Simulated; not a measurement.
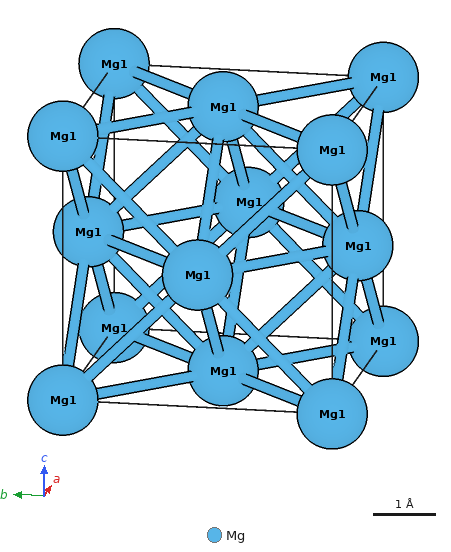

Reference structure: a symmetric starting cell of Mg. Style: ball-and-stick. Shown: the conventional cell (4 times the calculation's cell), from a free direction. Lengths and directions refer to the drawn axes.

Level of theory: DFT PBEsol, scalar-relativistic, plane waves, PAW. (plane-wave cutoff 420 eV; k-point mesh 15 × 15 × 15; occupations gaussian; smearing width 0.1 eV; no spin polarisation)

Now this is done to it. The cell is strained by −2.2 % along [1 1 1] and +0.8 % across it (volume −0.6 %), the atoms keeping their fractional coordinates. No relaxation follows. The starting cell wasn't computed here and needn't be at equilibrium, so the pressure needn't be due to the change alone.

Predict the response.

Answer. The pressure is 0.4 GPa (not all of it need come from the change, since the unchanged cell can be under pressure at this level too). The principal stresses (compression positive) are 1.4 GPa along [1 1 1] and −0.1 GPa across it. All forces vanish by symmetry. Near-neighbour distances before and after: Mg–Mg 3.174 → 3.136 to 3.199 Å. The space group (tolerance 0.01 Å) goes from Fm-3m (No. 225) to R-3m (No. 166).

Drawn alike, the variant:

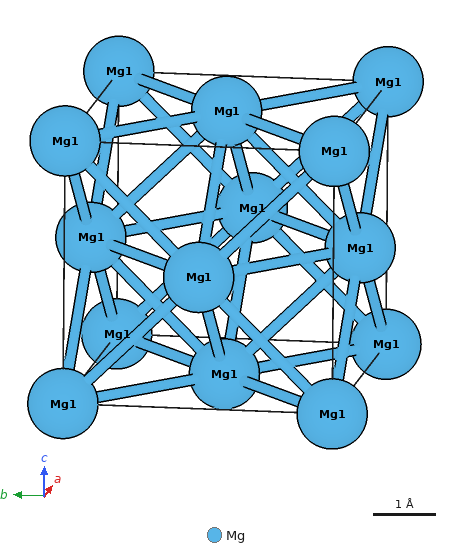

Time and hardware: the PBEsol single point behind this took 4.1 s of wall time on one thread (processor not recorded). The program was a development build.
